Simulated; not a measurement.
# Cu: geometry relaxation (part 1 of 2)

System: Cu (slab, 3 atoms in the cell).
Method: DFT PBE, scalar-relativistic, plane waves, PAW, PAW set soft_1, no spin polarisation.

The structure derives from an entry of the Crystallography Open Database. The input holds or restrains some coordinates. Figures and captions count atoms from 1; the log counts them from 0 in places.

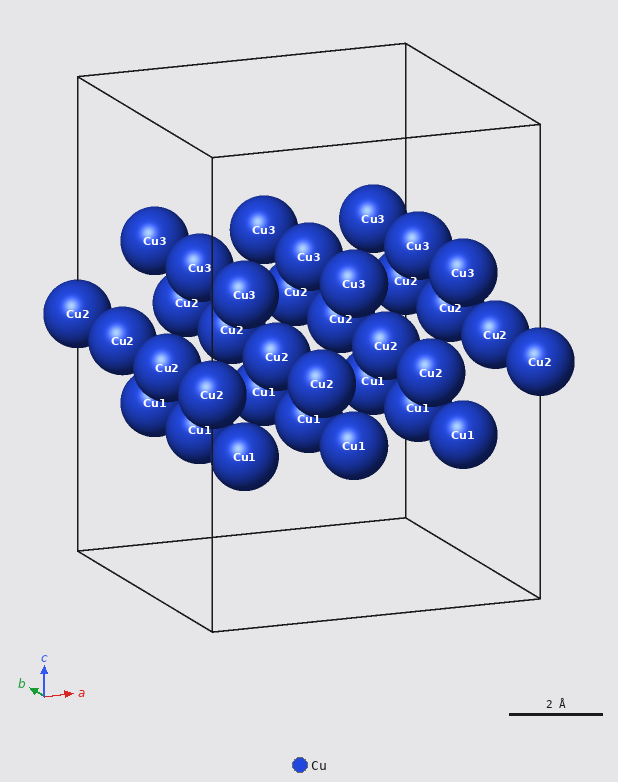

Figure 1. The structure as given in the input (spheres-only view of the 3 × 3 repeat of the cell, with the vacuum cut short, seen slightly off an axis; atoms are numbered from 1 in the order of the input). An atom can appear more than once, as a periodic image.

The input
```yaml
crystal:
  lattice:
    - [2.5659772347, 0.0, 0.0]
    - [0.0, 2.5659772347, 0.0]
    - [0.0, 0.0, 17.6288398061]
  atoms:
    - { symbol: Cu, position: [0.5, 0.5, 0.3970766129] }
    - { symbol: Cu, position: [0.0, 0.0, 0.5] }
    - { symbol: Cu, position: [0.5, 0.5, 0.6029233871] }
basis:
  ecutwfc: 420
kpoints:
  mp_grid: { grid: [11, 11, 1] }
hamiltonian:
  xc: pbe
  pseudopotentials: { kind: paw, paw: { folder: soft_1 } }
scf:
  occupations: { method: gaussian, width: 0.1 }
output:
  forces: true
  eigenvalues: true
relax:
  adjacent_minimum: "off"
  f_tol: 0.03
  max_steps: 50
  constraints: [{ sites: [0] }]
efield:
  axis: 3
  dipole_correction: true
  ramp_width: 0.04
```

Hardware: 4 threads of Intel Xeon @ 2.50GHz (Skylake/Cascade Lake), 32 GiB of memory available, shared host.

Run as:
```bash
dft run input.yaml --threads 4 --pin off --max-ram 12288MiB --backend cpu --events-out ev --progress --plain --runs-dir out
```

The program's output
```
Engine: dft, x86_64-unknown-linux-gnu
Pseudopotentials: kind: paw
Pseudopotential: Cu, paw, valence charge 19, recommended cutoff 420 eV (normal), [file]
Functional definition: PBE
  parameter kappa = 0.804
  parameter beta = 0.06672455060314922
  exchange = pbe_x(kappa = kappa, mu = beta*pi^2/3)
  correlation = pbe_c(beta = beta)
Crystal: 3 atoms, lattice volume = 116.072 Å³
Basis set: ecut = 420 eV, 2295 PW (Γ), exchange–correlation on 36×36×240 points (8 copies of the dense FFT grid, shifted against one another)
Bands: 35, of which v1, the nominal top of the filled ones, is band 29 counted from 1 (28 counted from 0)
Symmetry: 8 space group operations
k-points: 21 of 121
Non-local potential: Cu, projectors of the file, l = 0: 3, l = 1: 2, l = 2: 3, l = 3: 1
PAW form: soft (Blöchl's): semilocal exchange-correlation on the pseudo side does not see the compensation charge
PAW one-centre angular grid: Cu, 590 points (default); XC on 64 Gauss nodes
Initial density: superposition of atomic densities (neutral atoms: chi_scale 0, normalization atom)
Initial wavefunctions: pseudopotential atomic-orbital guess
Functional: x = pbe(κ = 0.804, μ = 0.2195149727645171), c = pbe(β = 0.06672455060314922)
SCF iter   1: F=—  HF=-19876.500003 eV  |F-HF|=—  |Δ(HF+E_count)|=         —  Δρ=1.31e-1  dr2=1.23e1  ethr=3.10e-3  p=0.000 e·Å  D=3.62e-13 V/Å  ΔV_dip=-0.00 eV  dr2_dipole=7.19e-8  V_vac-E_F(+/−)=4.43/4.43 eV  ⟨swp⟩=7.0  Hψ=3230  notcnv=0
efield: sawtooth ramp at fractional position 0.9800 (placed from the atoms, in the widest stretch of the axis that holds none; the zero of the levels goes with the place), width 0.0400; the density the first Hamiltonian is built on has a dipole p = 0.000 e·Å; the dipole correction subtracts the counter field D = 3.62e-13 V/Å, which shifts the + side's vacuum level by -0.00 eV against the − side's; the planar-averaged density in the ramp window peaks in size at 7.3e-5 e/Å³
preconditioner: auto → LDOS  [metal: Δε(μ)=0.017 eV  Ē_g=7.301 eV  σ=0.100 eV  W_gap=0.09  n_scr=12 (ndim 8)  ℏωp=19.8 eV  f_vac=0.620  D(μ)=2.48/eV (n_scr^D=10)  β→1.0]
SCF iter   2: F=—  HF=-19884.435028 eV  |F-HF|=—  |Δ(HF+E_count)|=    7.94e0  Δρ=2.23e-1  dr2=3.38e1  ethr=3.10e-3  p=-0.000 e·Å  D=-7.31e-5 V/Å  ΔV_dip=0.00 eV  dr2_dipole=1.19e-6  V_vac-E_F(+/−)=3.08/3.08 eV  ⟨swp⟩=4.0  Hψ=2232  notcnv=0  defer=29  recentre
SCF iter   3: F=—  HF=-19874.496923 eV  |F-HF|=—  |Δ(HF+E_count)|=    9.94e0  Δρ=3.37e-2  dr2=9.46e-1  ethr=3.10e-3  p=-0.000 e·Å  D=-4.52e-5 V/Å  ΔV_dip=0.00 eV  dr2_dipole=4.83e-7  V_vac-E_F(+/−)=5.04/5.04 eV  ⟨swp⟩=3.9  Hψ=2030  notcnv=0  defer=40
SCF iter   4: F=—  HF=-19874.342542 eV  |F-HF|=—  |Δ(HF+E_count)|=   1.54e-1  Δρ=1.48e-2  dr2=1.61e-1  ethr=1.66e-3  p=-0.000 e·Å  D=-2.06e-5 V/Å  ΔV_dip=0.00 eV  dr2_dipole=8.91e-9  V_vac-E_F(+/−)=4.67/4.67 eV  ⟨swp⟩=2.0  Hψ=1323  notcnv=0  defer=34
SCF iter   5: F=—  HF=-19874.313159 eV  |F-HF|=—  |Δ(HF+E_count)|=   2.94e-2  Δρ=3.79e-3  dr2=1.36e-2  ethr=2.82e-4  p=-0.000 e·Å  D=-1.41e-5 V/Å  ΔV_dip=0.00 eV  dr2_dipole=4.36e-8  V_vac-E_F(+/−)=4.80/4.80 eV  ⟨swp⟩=2.0  Hψ=1263  notcnv=0  defer=36
SCF iter   6: F=—  HF=-19874.319087 eV  |F-HF|=—  |Δ(HF+E_count)|=   5.93e-3  Δρ=1.04e-3  dr2=1.12e-3  ethr=2.39e-5  p=-0.000 e·Å  D=-1.84e-5 V/Å  ΔV_dip=0.00 eV  dr2_dipole=6.93e-11  V_vac-E_F(+/−)=4.67/4.67 eV  ⟨swp⟩=2.0  Hψ=1141  notcnv=0  defer=36
SCF iter   7: F=—  HF=-19874.319590 eV  |F-HF|=—  |Δ(HF+E_count)|=   5.02e-4  Δρ=2.98e-4  dr2=8.75e-5  ethr=1.96e-6  p=0.000 e·Å  D=1.30e-5 V/Å  ΔV_dip=-0.00 eV  dr2_dipole=1.86e-9  V_vac-E_F(+/−)=4.62/4.62 eV  ⟨swp⟩=2.1  Hψ=1003  notcnv=0  defer=36
SCF iter   8: F=—  HF=-19874.319632 eV  |F-HF|=—  |Δ(HF+E_count)|=   4.23e-5  Δρ=1.27e-4  dr2=1.19e-5  ethr=3.95e-8  p=-0.000 e·Å  D=-4.33e-5 V/Å  ΔV_dip=0.00 eV  dr2_dipole=1.01e-8  V_vac-E_F(+/−)=4.61/4.61 eV  ⟨swp⟩=12.1  Hψ=3713  notcnv=0
SCF iter   9: F=—  HF=-19874.319635 eV  |F-HF|=—  |Δ(HF+E_count)|=   3.35e-6  Δρ=1.24e-4  dr2=1.05e-5  ethr=2.09e-8  p=0.000 e·Å  D=4.34e-5 V/Å  ΔV_dip=-0.00 eV  dr2_dipole=1.37e-8  V_vac-E_F(+/−)=4.61/4.61 eV  ⟨swp⟩=7.1  Hψ=2918  notcnv=0
SCF iter  10: F=-19874.319634 eV  HF=-19874.319636 eV  |F-HF|=1.70e-6  |Δ(HF+E_count)|=   2.50e-7  Δρ=5.88e-5  dr2=2.41e-6  ethr=1.85e-8  p=0.000 e·Å  D=1.61e-5 V/Å  ΔV_dip=-0.00 eV  dr2_dipole=1.41e-9  V_vac-E_F(+/−)=4.61/4.61 eV  ⟨swp⟩=6.8  Hψ=2597  notcnv=0
WARN: efield: at this solve's end the planar-averaged density reaches 7.21e-5 e/Å³ inside the ramp window [0.9233, 0.0767] (bound 1e-5 e/Å³), and -7.18e-5 e/Å³ on another of its planes; by the running means of the window's planes the mean density over a ramp is at most 1.58e-5 e/Å³, which is held to the bound (the quickstart, § The vacuum guard, A window that rings); the window's nearer edge stands 5.65 Å from this solve's nearest atom along the axis. Its work functions, free energy, forces, stress, dipole, levels and responses can be off, and this figure does not tell by how much. A short vacuum, a low `basis.ecutwfc` or `basis.ecutrho_ratio` and negative occupations (`scf.occupations.method`) can put density there. See the manual's quickstart, § The vacuum guard
SCF 1 converged in 10 iterations: F = -19874.319634 eV  dr2 = 2.41e-6
  greatest PAW one-centre occupation: 1.000 electrons in one spin orbital (limit 2), on the Cu atom at site 2 (counted from 0), in its partial waves of l = 0
relax step   1: F+E_penalty+E_count = -19874.31963384 eV  Δ(F+E_penalty+E_count) = +0.000e0 eV  max|allowed force component| = 2.129e-1 eV/Å  Δτ_max = 0.0000 Å  (10 SCF iters, dr2 threshold 2.25e-5 eV, accepted)
Initial density: handed on by an earlier stage of this run
Initial wavefunctions: those handed on with the density
iter 1 solved again at ethr=1.75e-5 eV; its pass at ethr=3.10e-3 eV (dr2=9.97e-3 eV) is discarded
SCF iter   1: F=—  HF=-19874.329827 eV  |F-HF|=—  |Δ(HF+E_count)|=         —  Δρ=3.90e-3  dr2=9.62e-3  ethr=1.75e-5  p=0.000 e·Å  D=1.61e-5 V/Å  ΔV_dip=-0.00 eV  dr2_dipole=1.61e-4  V_vac-E_F(+/−)=4.59/4.59 eV  ⟨swp⟩=2.0  Hψ=2706  notcnv=0  defer=36
efield: sawtooth ramp at fractional position 0.9800 (handed on by an earlier solve), width 0.0400; the density the first Hamiltonian is built on has a dipole p = 0.000 e·Å; the dipole correction subtracts the counter field D = 1.61e-5 V/Å, which shifts the + side's vacuum level by -0.00 eV against the − side's; the planar-averaged density in the ramp window peaks in size at 7.4e-5 e/Å³
preconditioner: auto → LDOS  [insulator: Δε(μ)=0.097 eV  Ē_g=8.039 eV  σ=0.100 eV  W_gap=0.50  n_scr=12 (ndim 8)  ℏωp=19.8 eV  f_vac=0.623  D(μ)=0.97/eV (n_scr^D=6)  ε∞_Penn≈7.1  β→1.0]
SCF iter   2: F=—  HF=-19874.332121 eV  |F-HF|=—  |Δ(HF+E_count)|=   2.29e-3  Δρ=6.18e-3  dr2=2.60e-2  ethr=1.69e-5  p=-0.002 e·Å  D=-3.09e-3 V/Å  ΔV_dip=0.05 eV  dr2_dipole=3.28e-4  V_vac-E_F(+/−)=4.64/4.59 eV  ⟨swp⟩=2.0  Hψ=1366  notcnv=0  defer=36  recentre
SCF iter   3: F=—  HF=-19874.327978 eV  |F-HF|=—  |Δ(HF+E_count)|=   4.14e-3  Δρ=2.78e-3  dr2=5.70e-3  ethr=1.69e-5  p=0.000 e·Å  D=1.28e-4 V/Å  ΔV_dip=-0.00 eV  dr2_dipole=1.74e-4  V_vac-E_F(+/−)=4.58/4.59 eV  ⟨swp⟩=2.0  Hψ=1321  notcnv=0  defer=36
SCF iter   4: F=—  HF=-19874.326940 eV  |F-HF|=—  |Δ(HF+E_count)|=   1.04e-3  Δρ=1.88e-4  dr2=7.06e-5  ethr=1.00e-5  p=-0.000 e·Å  D=-2.32e-4 V/Å  ΔV_dip=0.00 eV  dr2_dipole=2.23e-5  V_vac-E_F(+/−)=4.59/4.59 eV  ⟨swp⟩=2.1  Hψ=1016  notcnv=0  defer=36
SCF iter   5: F=—  HF=-19874.326997 eV  |F-HF|=—  |Δ(HF+E_count)|=   5.69e-5  Δρ=2.61e-4  dr2=4.78e-5  ethr=1.24e-7  p=-0.000 e·Å  D=-4.62e-5 V/Å  ΔV_dip=0.00 eV  dr2_dipole=7.31e-10  V_vac-E_F(+/−)=4.59/4.59 eV  ⟨swp⟩=2.9  Hψ=1471  notcnv=0  defer=36
iter 6 did not close the SCF: its close was put off until two iterations running show no level that it waits for move by more than its bar (scf_convergence_deferred on its scf_iter line)
SCF iter   6: F=-19874.326992 eV  HF=-19874.326988 eV  |F-HF|=4.47e-6  |Δ(HF+E_count)|=   9.59e-6  Δρ=3.66e-5  dr2=9.16e-7  ethr=4.97e-9  p=0.000 e·Å  D=2.42e-5 V/Å  ΔV_dip=-0.00 eV  dr2_dipole=4.39e-12  V_vac-E_F(+/−)=4.59/4.59 eV  ⟨swp⟩=10.0  Hψ=3752  notcnv=0
SCF iter   7: F=-19874.326991 eV  HF=-19874.326992 eV  |F-HF|=6.61e-7  |Δ(HF+E_count)|=   4.26e-6  Δρ=4.35e-5  dr2=1.42e-6  ethr=1.61e-9  p=0.000 e·Å  D=4.16e-6 V/Å  ΔV_dip=-0.00 eV  dr2_dipole=2.17e-8  V_vac-E_F(+/−)=4.59/4.59 eV  ⟨swp⟩=6.2  Hψ=3209  notcnv=0
WARN: efield: at this solve's end the planar-averaged density reaches 7.31e-5 e/Å³ inside the ramp window [0.9233, 0.0767] (bound 1e-5 e/Å³), and -7.22e-5 e/Å³ on another of its planes; by the running means of the window's planes the mean density over a ramp is at most 1.60e-5 e/Å³, which is held to the bound (the quickstart, § The vacuum guard, A window that rings); the window's nearer edge stands 5.65 Å from this solve's nearest atom along the axis. Its work functions, free energy, forces, stress, dipole, levels and responses can be off, and this figure does not tell by how much. A short vacuum, a low `basis.ecutwfc` or `basis.ecutrho_ratio` and negative occupations (`scf.occupations.method`) can put density there. See the manual's quickstart, § The vacuum guard
SCF 2 converged in 7 iterations: F = -19874.326991 eV  dr2 = 1.42e-6
  greatest PAW one-centre occupation: 1.000 electrons in one spin orbital (limit 2), on the Cu atom at site 0 (counted from 0), in its partial waves of l = 0
relax step   2: F+E_penalty+E_count = -19874.32699122 eV  Δ(F+E_penalty+E_count) = -7.357e-3 eV  max|allowed force component| = 1.221e-1 eV/Å  Δτ_max = 0.0437 Å  (7 SCF iters, dr2 threshold 2.83e-6 eV, accepted)
```
